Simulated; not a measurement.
# Calculations on Ga8P8H

## 1. Relaxation

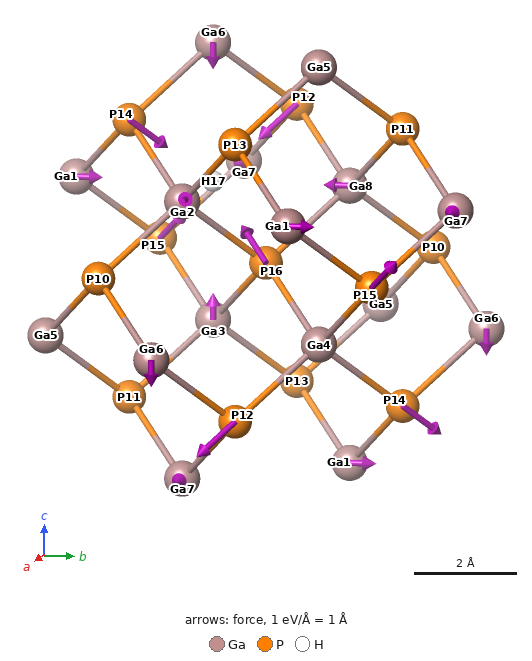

Starting geometry of a defect cell of composition Ga8P8H (coarse preliminary run) with the computed forces as purple arrows. The picture is a ball-and-stick view of the atoms within 5.0 Å of the atom that moves most (axes of the conventional cell (4 times the calculation's cell) (origin shifted)), seen slightly off an axis. Lengths and directions refer to the drawn axes.

Case: H interstitial, charge +0, atoms relaxed at the host's cell.

Theory: DFT PBE, scalar-relativistic, plane waves, PAW.

The input:
```yaml
crystal:
  lattice:
    - [0.0, 5.5051169764, -5.5051169764]
    - [5.5051169764, 5.5051169764, 0.0]
    - [5.5051169764, 0.0, -5.5051169764]
  atoms:
    - { symbol: Ga, position: [0.5, 0.5, 0.0], spin: 0.091 }
    - { symbol: Ga, position: [0.5, 0.0, 0.0], spin: 0.091 }
    - { symbol: Ga, position: [1.0, 0.5, 0.0], spin: 0.091 }
    - { symbol: Ga, position: [1.0, 0.0, 0.0] }
    - { symbol: Ga, position: [0.5, 0.5, 0.5] }
    - { symbol: Ga, position: [0.5, 0.0, 0.5], spin: 0.091 }
    - { symbol: Ga, position: [1.0, 0.5, 0.5], spin: 0.091 }
    - { symbol: Ga, position: [1.0, 0.0, 0.5], spin: 0.091 }
    - { symbol: P, position: [0.375, 0.375, 0.375] }
    - { symbol: P, position: [0.375, 0.875, 0.375] }
    - { symbol: P, position: [0.875, 0.375, 0.375] }
    - { symbol: P, position: [0.875, 0.875, 0.375], spin: 0.091 }
    - { symbol: P, position: [0.375, 0.375, 0.875] }
    - { symbol: P, position: [0.375, 0.875, 0.875], spin: 0.091 }
    - { symbol: P, position: [0.875, 0.375, 0.875], spin: 0.091 }
    - { symbol: P, position: [0.875, 0.875, 0.875], spin: 0.091 }
    - { symbol: H, position: [0.75, 0.75, 0.75], spin: 0.091 }
  host:
    lattice:
      - [0.0, 2.7525584882, 2.7525584882]
      - [2.7525584882, 0.0, 2.7525584882]
      - [2.7525584882, 2.7525584882, 0.0]
    atoms:
      - { symbol: Ga, position: [0.0, 0.0, 0.0] }
      - { symbol: P, position: [0.25, 0.25, 0.25] }
basis:
  ecutwfc: 420
  xc_grid: 2
kpoints:
  mp_grid: { grid: [1, 1, 1], shift: [0.0, 0.0, 0.0] }
hamiltonian:
  xc: pbe
scf:
  occupations: { method: gaussian, width: 0.01 }
output:
  forces: true
  stress: false
  eigenvalues: true
  populations: true
  charged_corrections:
    defect_position: [0.75, 0.75, 0.75]
    epsilon: [[12.8535, 0.0, 0.0], [0.0, 12.8535, 0.0], [0.0, 0.0, 12.8535]]
magnetization:
  spin_polarized: true
relax:
  adjacent_minimum: "off"
  f_tol: 0.025
  max_steps: 45
```

Launched with:
```bash
dft run input.yaml --threads 4 --pin off --max-ram 8192MiB --backend cpu --events-out ev --progress --plain --runs-dir out
```

Q: What follows when this structure is relaxed?

A: It isn't relaxed: the largest force vector, on P atoms, is 1.11 eV/Å. The atoms end up moving mostly along the starting forces (cosine between the two patterns 0.87). After 4 geometry steps the energy has fallen by 0.419 eV per cell of the calculation. Largest force component: 0.64 eV/Å at the start, 0.0064 eV/Å at the end. The largest moves, 0.20 Å, are those of P12, P14, P15 and P16. P16 goes along [−1 −1 1]. Ga and H stay in place. The cell doesn't change. Among the contacts that change: Ga4–P12 2.384 → 2.584 Å, Ga1–P14 2.384 → 2.322 Å, Ga5–P10 2.384 → 2.400 Å. Among the angles between lasting bonds that change: P15–Ga3–P16 109.5° → 100.4°, Ga2–P16–Ga4 109.5° → 104.9°, Ga2–P16–Ga3 109.5° → 113.6°.

Limits of the set-up: the k-point mesh may be coarse for a cell with partly filled bands; the periodic images lie only 7.8 Å apart, so the values are limited by the cell's size.

## 2. Relaxation

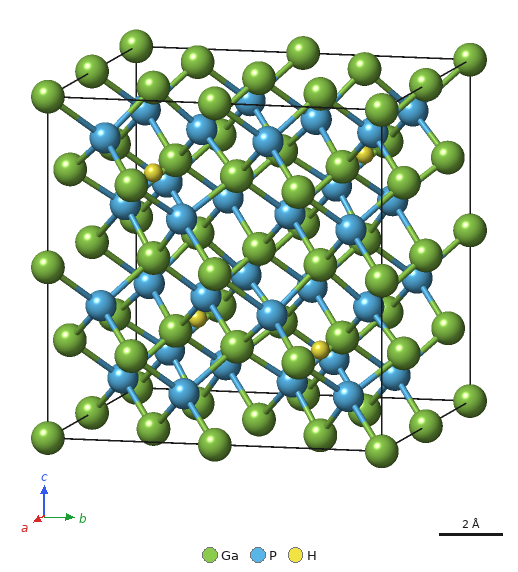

This is the input geometry for a relaxation of a defect cell of composition Ga8P8H (cell charge +1) (coarse preliminary run). The picture is a ball-and-stick view of the conventional cell (4 times the calculation's cell), seen slightly off an axis. Lengths and directions refer to the drawn axes.

Case: H interstitial, charge +1, atoms relaxed at the host's cell.

These are results of an electronic-structure code, DFT PBE, scalar-relativistic, plane waves, PAW, not measurements.

The input:
```yaml
crystal:
  lattice:
    - [0.0, 5.5051169764, -5.5051169764]
    - [5.5051169764, 5.5051169764, 0.0]
    - [5.5051169764, 0.0, -5.5051169764]
  atoms:
    - { symbol: Ga, position: [0.5004314394, 0.5004314394, -0.0004314394] }
    - { symbol: Ga, position: [0.5004314394, -0.0004314394, -0.0004314394] }
    - { symbol: Ga, position: [0.9995685606, 0.5004314394, -0.0004314394] }
    - { symbol: Ga, position: [1.0, 0.0, 0.0] }
    - { symbol: Ga, position: [0.5, 0.5, 0.5] }
    - { symbol: Ga, position: [0.5004314394, -0.0004314394, 0.5004314394] }
    - { symbol: Ga, position: [0.9995685606, 0.5004314394, 0.5004314394] }
    - { symbol: Ga, position: [0.9995685606, -0.0004314394, 0.5004314394] }
    - { symbol: P, position: [0.3741534958, 0.3741534958, 0.3741534958] }
    - { symbol: P, position: [0.3741534958, 0.8775395127, 0.3741534958] }
    - { symbol: P, position: [0.8775395127, 0.3741534958, 0.3741534958] }
    - { symbol: P, position: [0.8645168323, 0.8645168323, 0.4064495031] }
    - { symbol: P, position: [0.3741534958, 0.3741534958, 0.8775395127] }
    - { symbol: P, position: [0.4064495031, 0.8645168323, 0.8645168323] }
    - { symbol: P, position: [0.8645168323, 0.4064495031, 0.8645168323] }
    - { symbol: P, position: [0.8645168323, 0.8645168323, 0.8645168323] }
    - { symbol: H, position: [0.75, 0.75, 0.75] }
  host:
    lattice:
      - [0.0, 2.7525584882, 2.7525584882]
      - [2.7525584882, 0.0, 2.7525584882]
      - [2.7525584882, 2.7525584882, 0.0]
    atoms:
      - { symbol: Ga, position: [0.0, 0.0, 0.0] }
      - { symbol: P, position: [0.25, 0.25, 0.25] }
total_charge: 1
basis:
  ecutwfc: 420
  xc_grid: 2
kpoints:
  mp_grid: { grid: [1, 1, 1], shift: [0.0, 0.0, 0.0] }
hamiltonian:
  xc: pbe
scf:
  occupations: { method: gaussian, width: 0.01 }
output:
  forces: true
  stress: false
  eigenvalues: true
  charged_corrections:
    defect_position: [0.75, 0.75, 0.75]
    epsilon: [[12.8535, 0.0, 0.0], [0.0, 12.8535, 0.0], [0.0, 0.0, 12.8535]]
relax:
  adjacent_minimum: "off"
  f_tol: 0.025
  max_steps: 45
```

Launched with:
```bash
dft run input.yaml --threads 4 --pin off --max-ram 8192MiB --backend cpu --events-out ev --progress --plain --runs-dir out
```

> Predict the outcome.

The energy falls by 27.9 meV per cell of the calculation in 3 geometry steps. The largest force component goes from 0.14 to 0.011 eV/Å. The largest moves, 0.074 Å, are those of P12, P14, P15 and P16. P14 goes along [−1 1 −1]. By element the largest moves are P 0.074 Å, Ga 0.033 Å. H stays in place. The lattice vectors keep their values. Some distances before and after: Ga4–P12 2.584 → 2.658 Å, Ga1–P13 2.381 → 2.363 Å. Bond angles that change, for instance: P12–Ga8–P16 100.4° → 95.6°, Ga1–P14–Ga4 104.9° → 102.5°.

The end point in the same view:

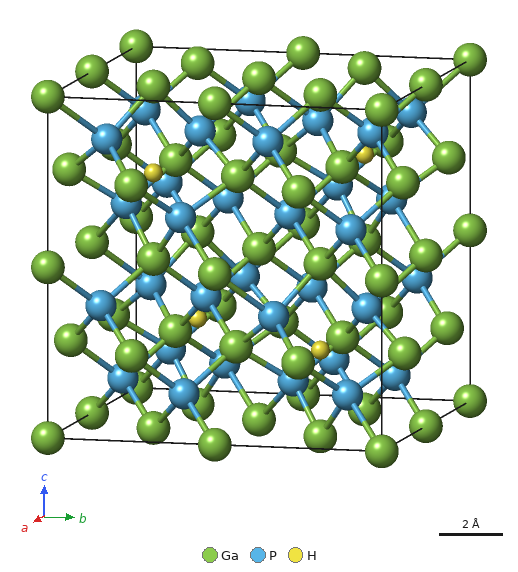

Limits of the set-up: the k-point mesh may be coarse for a cell with partly filled bands; the periodic images lie only 7.8 Å apart, so the values are limited by the cell's size; the cell is charged, on a uniform background, and energies carry no finite-size correction.

## 3. Defect

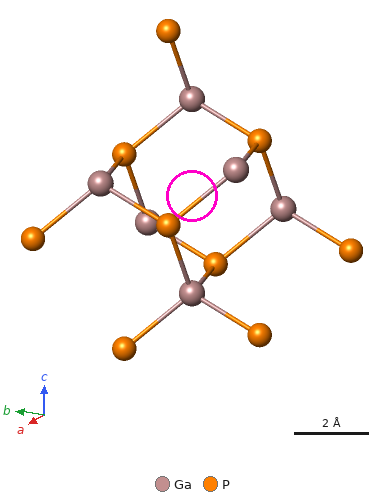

Perfect GaP. A ball-and-stick model of the atoms within 4.6 Å of one point, in a slice 5.0 Å thick across the line of sight, seen from a free direction.

The calculation used an electronic-structure code, DFT PBE, scalar-relativistic, plane waves, PAW. Set-up: plane-wave cutoff 420 eV; k-point mesh 1 × 1 × 1; occupations gaussian; smearing width 0.01 eV; no spin polarisation. The cell is small and the k-mesh coarse, so the numbers are rough. A uniform background neutralises the charged cell. The axes drawn are those of the host's conventional cell.

An extra hydrogen atom is put between the host's atoms (an interstitial) at the ringed place, in charge state +1. The supercell has 16 sites, and the atoms are relaxed at the host's cell.

### How do the neighbours respond?

The H atom starts at a place that has, in the undisturbed host, about 4 P at 2.38 Å, 6 Ga at 2.75 Å around it and ends with 4 P at 2.11 Å. Of the host's atoms, a phosphorus atom moves furthest from its site, by 0.27 Å.

The relaxed defect, seen from the same direction:

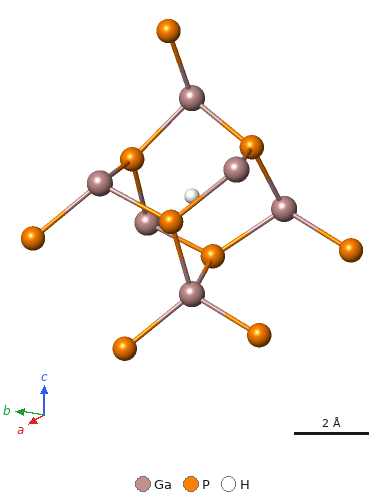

Wall time of the runs, where recorded: PBE single point (16 atoms), 1.1 s; PBE relaxation (2 runs, 17 atoms), 9 to 11 s each. They ran on 4 threads of Intel Xeon Platinum 8259CL (Skylake/Cascade Lake). The times give a sense of scale, and aren't a controlled comparison. The machines were shared, so the times are rough. The program was a development build.
